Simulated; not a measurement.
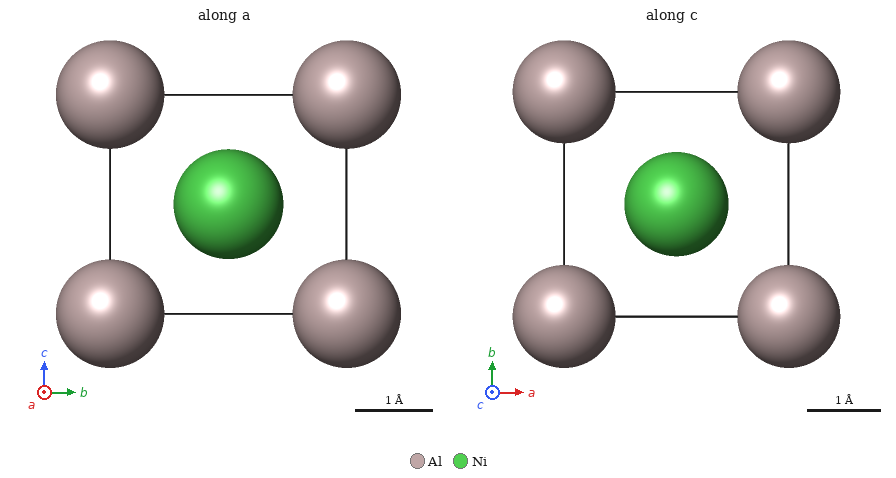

Shown here is a spheres-only view of the crystal, taken along the a axis and along the c axis. The parallelepiped is the simulation cell.

Full input:
```yaml
crystal:
  lattice:
    - [3.11148, 0.0, 0.0]
    - [0.0, 3.11148, 0.0]
    - [0.0, 0.0, 2.881]
  atoms:
    - { symbol: Al, position: [0.0, 0.0, 0.0] }
    - { symbol: Ni, position: [0.5, 0.5, 0.5] }
basis:
  ecutwfc: 420
kpoints:
  mp_grid: { grid: [16, 16, 16] }
hamiltonian:
  xc: pbe
scf:
  occupations: { method: gaussian, width: 0.15 }
output:
  forces: true
  stress: true
  eigenvalues: true
  write_density: true
  write_potential: true
  elf: true
  volumetric_format: npy
```
Run as:
```sh
dft run input.yaml --threads 1 --pin off --max-ram 2560MiB --backend cpu --events-out ev --progress --plain --runs-dir out
```

Method used: DFT PBE, scalar-relativistic, plane waves, PAW. It ran with wavefunction cutoff 420 eV, a 16×16×16 sampling of the Brillouin zone, Gaussian smearing of 0.15 eV, no spin polarisation (a spin-restricted run, not always the ground state).

Question: Does it come out as a metal, or with a gap?

Answer: No gap: in this calculation bands cross the Fermi level.

Question: Which way would the volume go on relaxing?

Answer: The computed pressure is -16.2 GPa (stretched: it would shrink). The stress isn't hydrostatic: its largest component is 17.6 GPa in size.

The structure comes from a structure as deposited in the Crystallography Open Database. The cell was then strained or its atoms displaced on purpose. It was the input of a calculation with the program.

At this level of theory the cell isn't at rest (stretched, at -16 GPa), so its distances can differ from those at equilibrium, the more so the softer the solid.

The PBE single point behind this (2 atoms in its input) took 25 s on one thread of Intel Xeon at 2.5 GHz (Skylake/Cascade Lake), with a peak memory of 0.45 GiB. The host was shared, so the time is rough. The program was a development build.
